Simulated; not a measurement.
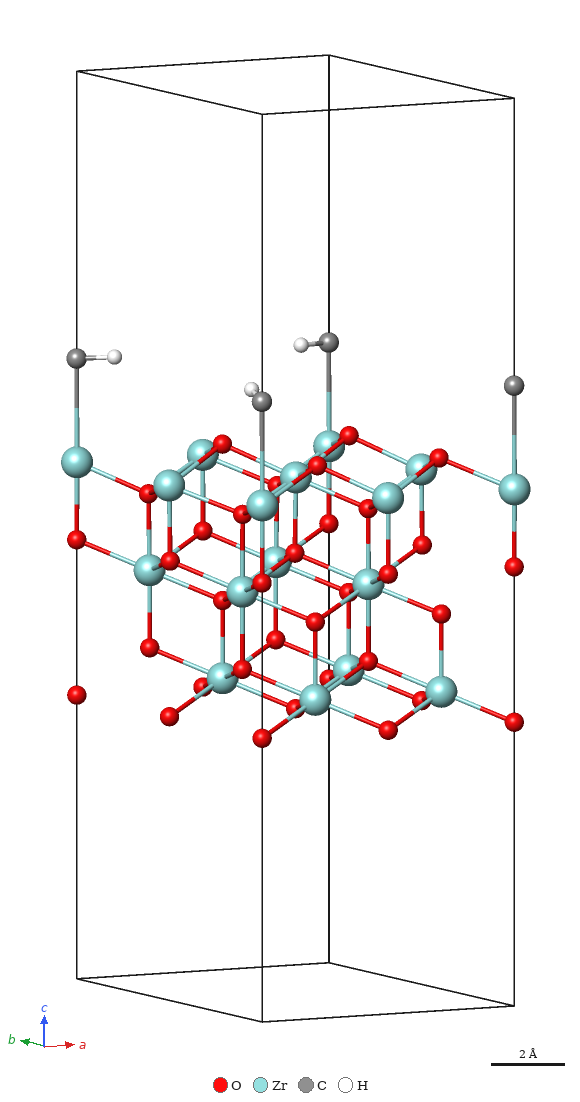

Ball-and-stick representation of a periodic structure, projected from the side at a slight tilt. One simulation cell is framed, with atoms on its boundary repeated.

Zr$_{12}$H$_{3}$CO$_{24}$, a = 7.19 Å, b = 7.19 Å, c = 25.72 Å, α = 90.00°, β = 90.00°, γ = 120.00°.

Calculation details: DFT PBE+D3(BJ), scalar-relativistic, plane waves, PAW; plane waves up to 420 eV, the zone sampled with 3×3×1 points, Gaussian smearing of 0.05 eV, collinear spins.

Question: What does the calculation say: metal or gapped?

Answer: A semiconductor at this level, with a gap of 1.89 eV on the k-mesh (the true edges may lie between mesh points, so the gap can be somewhat smaller).

Source of the structure: a structure based on an entry of the Crystallography Open Database, from which, or from its relaxed cell, a slab was cut and an adsorbate added. The atoms were relaxed in a fixed cell with DFT PBE+D3(BJ), scalar-relativistic, plane waves, PAW, but for 16 held in place.

Some atoms or directions were held in place while the rest relaxed, and force components of up to 0.9 eV/Å remain.

Run time: the PBE+D3(BJ) relaxation behind this (40 atoms in its input) took 11 min of wall time on 8 threads of Arm Neoverse V1, with a peak memory of 7.6 GiB. The command was `dft run input.yaml --threads 8 --pin off --max-ram 20480MiB --backend cpu --events-out ev --progress --plain --runs-dir out`. The host was shared, so the time is rough. The program was a development build.
